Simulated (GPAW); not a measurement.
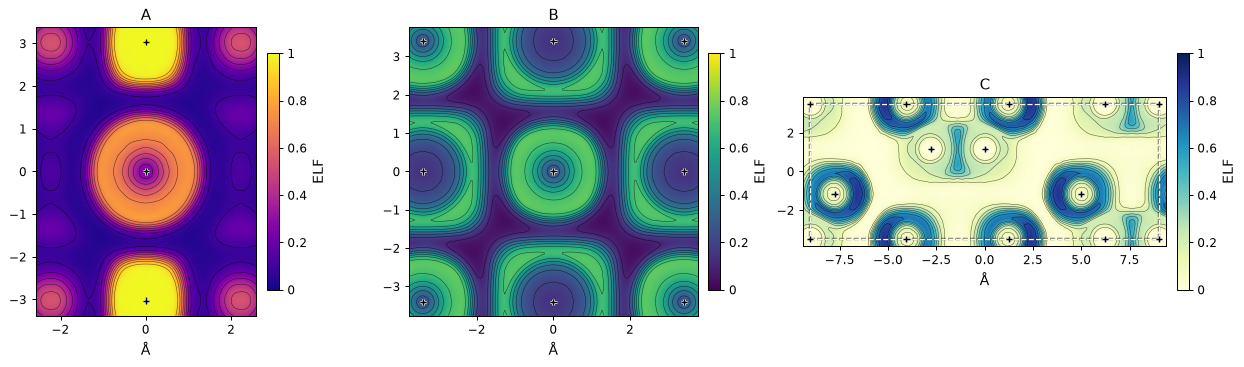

The ELF of 3 systems, each on a plane through atoms (crosses mark nuclei in the plane).

All numbers below come from Kohn-Sham DFT of a periodic cell, PBEsol, PAW data sets made by gpaw-setup for the functional in GPAW.

System 1: BaTe, the (010) plane of the conventional cell. Space group Fm-3m; computed pressure about 2 GPa in this cell.

System 2: InSe, the (110) plane of the conventional cell. Space group P-6m2; a cell that goes back to a database of computed crystals (as listed there, or changed since), not necessarily the ambient phase.

```cif
data_structure
_symmetry_space_group_name_H-M 'P 1'
_symmetry_Int_Tables_number 1
_cell_length_a 4.0473
_cell_length_b 4.0473
_cell_length_c 18.0521
_cell_angle_alpha 90.000
_cell_angle_beta 90.000
_cell_angle_gamma 120.000
_cell_volume 256.09
loop_
_atom_site_label
_atom_site_type_symbol
_atom_site_fract_x
_atom_site_fract_y
_atom_site_fract_z
_atom_site_occupancy
In1 In 0.00000 0.00000 0.07739 1
In2 In 0.00000 0.00000 0.92261 1
In3 In 0.66667 0.33333 0.42261 1
In4 In 0.66667 0.33333 0.57739 1
Se1 Se 0.00000 0.00000 0.35298 1
Se2 Se 0.00000 0.00000 0.64702 1
Se3 Se 0.33333 0.66667 0.14700 1
Se4 Se 0.33333 0.66667 0.85300 1
```

System 3: BaH2, the (010) plane of the conventional cell. Space group P6₃/mmc; a cell that goes back to a database of computed crystals (as listed there, or changed since), not necessarily the ambient phase.

```
Ba H
1.0
     4.46203    0.00000    0.00000
    -2.23101    3.86423    0.00000
     0.00000    0.00000    6.05529
Ba H
2 4
Direct
  0.33333 0.66667 0.25000
  0.66667 0.33333 0.75000
  0.00000 0.00000 0.00000
  0.00000 0.00000 0.50000
  0.66667 0.33333 0.25000
  0.33333 0.66667 0.75000
```

**Which map belongs to which system?**

Panel A is system 3, BaH2: the plane holds Ba and H. Panel B is system 1, BaTe: the plane holds Ba and Te. Ba–Te (3.41 Å): the ELF peaks at about 0.70 in the valence shell of Te, 1.3 Å from its nucleus, and drops to about 0.15 between the two atoms; no localised pair shows between them. Panel C is system 2, InSe: the plane holds In and Se. In–Se (2.65 Å): the ELF is about 0.50 at the midpoint.

Cost: 3 timed runs behind this (PBEsol single point; inputs of 2 to 8 atoms) took 11 s to 6.4 min of wall time each, on one thread of various Arm Neoverse and Intel Xeon processors. The hosts were shared, so the times are rough.
